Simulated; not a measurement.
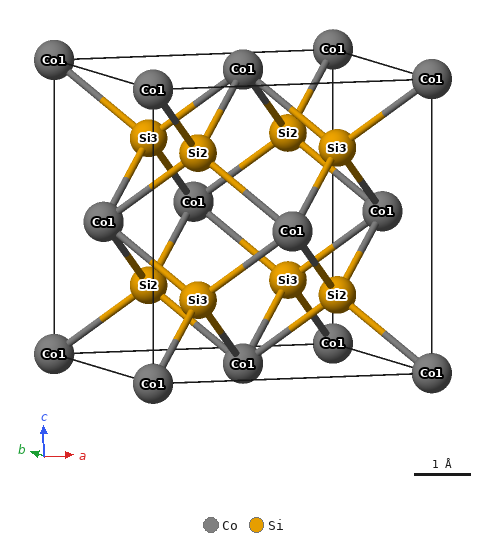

**Figure 1.** The input geometry of the first run (ball-and-stick view of the cell 4 times as large as that of the calculation, set on its symmetry axes, seen slightly off an axis; atoms are numbered from 1 in the order of the input). An atom can appear more than once, as a periodic image.

## What a change does: single-point calculation on CoSi2

System: CoSi2 (3 atoms in the cell).
Method of the first run: DFT PBEsol, scalar-relativistic, plane waves, PAW, no spin polarisation.

The structure derives from an entry of the Crystallography Open Database. Text and figures count atoms from 1; the logs count them from 0 in places.

## Input file, the first run
```yaml
crystal:
  lattice:
    - [3.7565103798, 0.0, 0.0]
    - [-1.8782551899, 3.2532334184, 0.0]
    - [1.8782551899, 1.0844111395, 3.0671778813]
  atoms:
    - { symbol: Co, position: [0.0, 0.0, 0.0] }
    - { symbol: Si, position: [0.5, 0.75, 0.75] }
    - { symbol: Si, position: [0.5, 0.25, 0.25] }
basis:
  ecutwfc: 420
kpoints:
  mp_grid: { grid: [9, 9, 11] }
hamiltonian:
  xc: pbesol
scf:
  occupations: { method: gaussian, width: 0.1 }
output:
  forces: true
  stress: true
  eigenvalues: true
```

Command:
```bash
dft run input.yaml --threads 4 --pin off --max-ram 10240MiB --backend cpu --events-out ev --progress --plain --runs-dir out
```

Hardware: 4 threads of AMD EPYC (Zen 5), 32 GiB of memory available, shared host.

## Output, shortened to warnings, some set-up lines, iterations and results (the first run)
```
Warning: crystal.symmetry: narrowed to the stabiliser of the k-point mesh — unitary ops 48 → 4; excluded 44 operations that carry a point of the 9×9×11 mesh (shift [0, 0, 0]) off the mesh (the run samples exactly the mesh kpoints.mp_grid names, as under crystal.symmetry.detect: false, and its converged state has the mesh's symmetry, not the crystal's; ε∞, the Born charges and the force constants …
Basis set: ecut = 420 eV, 725 PW (Γ), exchange–correlation on 54×54×54 points (8 copies of the dense FFT grid, shifted against one another)
Symmetry: 4 space group operations
k-points: 250 of 891
Initial density: superposition of atomic densities (neutral atoms: chi_scale 0, normalization atom), corrected by the library's trained network
[...]
SCF iter   1: F=—  HF=-6337.731009 eV  |F-HF|=—  |Δ(HF+E_count)|=         —  Δρ=1.79e-2  dr2=8.40e-2  ethr=1.77e-3  ⟨swp⟩=5.0  Hψ=21942  notcnv=0
SCF iter   2: F=—  HF=-6337.723608 eV  |F-HF|=—  |Δ(HF+E_count)|=   7.40e-3  Δρ=5.84e-3  dr2=1.21e-2  ethr=3.36e-4  ⟨swp⟩=2.0  Hψ=6993  notcnv=0  defer=26
SCF iter   3: F=—  HF=-6337.722678 eV  |F-HF|=—  |Δ(HF+E_count)|=   9.30e-4  Δρ=1.18e-3  dr2=9.82e-4  ethr=4.84e-5  ⟨swp⟩=1.0  Hψ=4200  notcnv=0  defer=26
SCF iter   4: F=—  HF=-6337.722708 eV  |F-HF|=—  |Δ(HF+E_count)|=   2.98e-5  Δρ=4.69e-4  dr2=1.06e-4  ethr=3.93e-6  ⟨swp⟩=2.9  Hψ=6667  notcnv=0  defer=26
SCF iter   5: F=—  HF=-6337.722715 eV  |F-HF|=—  |Δ(HF+E_count)|=   7.59e-6  Δρ=9.40e-5  dr2=3.95e-6  ethr=4.24e-7  ⟨swp⟩=2.4  Hψ=5573  notcnv=0  defer=26
SCF iter   6: F=—  HF=-6337.722712 eV  |F-HF|=—  |Δ(HF+E_count)|=   2.90e-6  Δρ=7.76e-5  dr2=1.09e-6  ethr=1.58e-8  ⟨swp⟩=2.0  Hψ=7301  notcnv=0  defer=26
SCF iter   7: F=—  HF=-6337.722712 eV  |F-HF|=—  |Δ(HF+E_count)|=   1.23e-7  Δρ=2.11e-5  dr2=1.23e-7  ethr=4.36e-9  ⟨swp⟩=2.6  Hψ=6534  notcnv=0  defer=26
SCF iter   8: F=-6337.722712 eV  HF=-6337.722712 eV  |F-HF|=4.87e-9  |Δ(HF+E_count)|=   9.54e-9  Δρ=5.01e-6  dr2=6.69e-9  ethr=4.00e-10  ⟨swp⟩=4.8  Hψ=13909  notcnv=0
SCF 1 converged in 8 iterations: F = -6337.722712 eV  dr2 = 6.69e-9
SCF converged after 8 iterations
Free energy (F): -6337.722712 eV
Harris-Foulkes:  -6337.722712 eV  (|F-HF|=4.87e-9)
Internal energy: -6337.717747 eV  (E = F + TS)
E sigma→0 (E₀):  -6337.720229 eV
Entropy (-TS):   -0.004965 eV (-1.655 meV/atom)
Fermi energy:    13.172315 eV
--- Per-component energies (eV) ---
  E_band       = -276.890180
  E_kinetic    = 549.740363
  E_local      = -4069.749277  (includes V_loc(G=0)·N_el)
  E_nonlocal   = 503.811431
  E_hartree    = 1770.449920
  E_xc         = -272.856560
  E_vxc        = -305.921855  (∫ρ·V_xc dr)
  E_paw        = -2481.897976  (= ΣΔE_a)
  E_vpaw       = -495.664055  (= ΣTr[D̂ρ^β])
  E_aug_tail   = 0.000074  (compensation charges beyond the density's cutoff)
  E_ewald      = -2337.467262
  E_core_change = 0.251541  (= ΣΔE_core)
  E_smearing   = -0.004965  (= −TS)
  E_closure    = 0.000000  (closes the sum)
  Σ components = -6337.722712   (vs F -6337.722712, Δ=0.00e0)
--- Forces (eV/Å), atoms counted from 1 ---
  atom   1  Co    -0.00000000     0.00000000    -0.00000000
  atom   2  Si     0.00287550     0.00166017    -0.00780268
  atom   3  Si    -0.00287550    -0.00166017     0.00780268
  max |Σ_I F_I| component: 0.00e0 eV/Å
--- Stress (GPa, compression-positive) ---
       -0.032003      -0.007220      -0.010337
       -0.007220      -0.023666      -0.005968
       -0.010337      -0.005968       0.031589
  P = ⅓ Tr σ = -0.0080 GPa (-0.080 kbar)
```

The input of the second run differs as follows (lines with − go, lines with + come):
```diff
-  ecutwfc: 420
+  ecutwfc: "700 eV"
-  xc: pbesol
+  xc: rpbe
```

What does this change do to the results?

The total energies belong to different methods, so their difference says nothing on which is more stable or more accurate. The pressure goes from −0.01 to 8.21 GPa. The functional changes from PBEsol to RPBE. The number of SCF iterations is the same. The plane waves at Γ go from 725 to 1591.

## Output, shortened to warnings, some set-up lines, iterations and results (the second run)
```
Warning: crystal.symmetry: narrowed to the stabiliser of the k-point mesh — unitary ops 48 → 4; excluded 44 operations that carry a point of the 9×9×11 mesh (shift [0, 0, 0]) off the mesh (the run samples exactly the mesh kpoints.mp_grid names, as under crystal.symmetry.detect: false, and its converged state has the mesh's symmetry, not the crystal's; ε∞, the Born charges and the force constants …
Basis set: ecut = 700 eV, 1591 PW (Γ), exchange–correlation on 72×72×72 points (8 copies of the dense FFT grid, shifted against one another)
Symmetry: 4 space group operations
k-points: 250 of 891
Initial density: superposition of atomic densities (neutral atoms: chi_scale 0, normalization atom), corrected by the library's trained network
[...]
SCF iter   1: F=—  HF=-6410.062836 eV  |F-HF|=—  |Δ(HF+E_count)|=         —  Δρ=4.61e-3  dr2=8.64e-3  ethr=1.77e-3  ⟨swp⟩=5.1  Hψ=22058  notcnv=0
SCF iter   2: F=—  HF=-6410.062423 eV  |F-HF|=—  |Δ(HF+E_count)|=   4.13e-4  Δρ=2.93e-3  dr2=3.98e-3  ethr=3.46e-5  ⟨swp⟩=1.9  Hψ=6679  notcnv=0
SCF iter   3: F=—  HF=-6410.062378 eV  |F-HF|=—  |Δ(HF+E_count)|=   4.45e-5  Δρ=1.72e-3  dr2=6.69e-4  ethr=1.59e-5  ⟨swp⟩=2.3  Hψ=6133  notcnv=0
SCF iter   4: F=—  HF=-6410.062386 eV  |F-HF|=—  |Δ(HF+E_count)|=   7.71e-6  Δρ=7.41e-4  dr2=1.54e-4  ethr=2.68e-6  ⟨swp⟩=2.2  Hψ=5771  notcnv=0
SCF iter   5: F=—  HF=-6410.062400 eV  |F-HF|=—  |Δ(HF+E_count)|=   1.44e-5  Δρ=4.46e-4  dr2=5.88e-5  ethr=6.15e-7  ⟨swp⟩=2.2  Hψ=6223  notcnv=0
SCF iter   6: F=—  HF=-6410.062407 eV  |F-HF|=—  |Δ(HF+E_count)|=   6.97e-6  Δρ=3.89e-4  dr2=3.84e-5  ethr=2.35e-7  ⟨swp⟩=1.4  Hψ=4278  notcnv=0
SCF iter   7: F=—  HF=-6410.062409 eV  |F-HF|=—  |Δ(HF+E_count)|=   1.56e-6  Δρ=3.37e-5  dr2=2.71e-7  ethr=1.54e-7  ⟨swp⟩=1.9  Hψ=5170  notcnv=0
SCF iter   8: F=-6410.062409 eV  HF=-6410.062409 eV  |F-HF|=3.77e-9  |Δ(HF+E_count)|=   2.45e-7  Δρ=6.61e-6  dr2=9.78e-9  ethr=4.00e-10  ⟨swp⟩=6.5  Hψ=20674  notcnv=0
SCF 1 converged in 8 iterations: F = -6410.062409 eV  dr2 = 9.78e-9
SCF converged after 8 iterations
Free energy (F): -6410.062409 eV
Harris-Foulkes:  -6410.062409 eV  (|F-HF|=3.77e-9)
Internal energy: -6410.057474 eV  (E = F + TS)
E sigma→0 (E₀):  -6410.059942 eV
Entropy (-TS):   -0.004935 eV (-1.645 meV/atom)
Fermi energy:    13.378570 eV
--- Per-component energies (eV) ---
  E_band       = -273.954083
  E_kinetic    = 549.412527
  E_local      = -4066.664029  (includes V_loc(G=0)·N_el)
  E_nonlocal   = 499.843069
  E_hartree    = 1772.698067
  E_xc         = -275.101217
  E_vxc        = -305.952307  (∫ρ·V_xc dr)
  E_paw        = -2552.684346  (= ΣΔE_a)
  E_vpaw       = -495.995396  (= ΣTr[D̂ρ^β])
  E_aug_tail   = 0.000005  (compensation charges beyond the density's cutoff)
  E_ewald      = -2337.467262
  E_core_change = -0.094286  (= ΣΔE_core)
  E_smearing   = -0.004935  (= −TS)
  E_closure    = -0.000000  (closes the sum)
  Σ components = -6410.062409   (vs F -6410.062409, Δ=0.00e0)
--- Forces (eV/Å), atoms counted from 1 ---
  atom   1  Co     0.00000000     0.00000000     0.00000000
  atom   2  Si     0.00322117     0.00185974    -0.00796180
  atom   3  Si    -0.00322117    -0.00185974     0.00796180
  max |Σ_I F_I| component: 1.73e-18 eV/Å
--- Stress (GPa, compression-positive) ---
        8.190868      -0.001924      -0.015143
       -0.001924       8.193090      -0.008743
       -0.015143      -0.008743       8.242611
  P = ⅓ Tr σ = 8.2089 GPa (82.089 kbar)
```

## The two runs side by side

```csv
quantity,the first run,the second run
outcome,converged,converged
free energy per atom (eV),−2112.5742,−2136.6875
"energy per atom, smearing taken to zero (eV)",−2112.5734,−2136.6866
gap on the mesh (eV),0.00,0.00
pressure (GPa),−0.01,8.21
largest force (eV/Å),0.008,0.009
SCF iterations,8,8
irreducible k-points,250,250
plane waves at Γ,725,1591
wall time (shared host),0.84 s,1.6 s
```

For both runs: Warnings: the k-point mesh lowers the symmetry that the run can use. The run has no spin polarisation, so a magnetic state may lie lower. For the second run: The cell is under a pressure of 8.2 GPa at this level, so it is not at its volume of zero pressure.
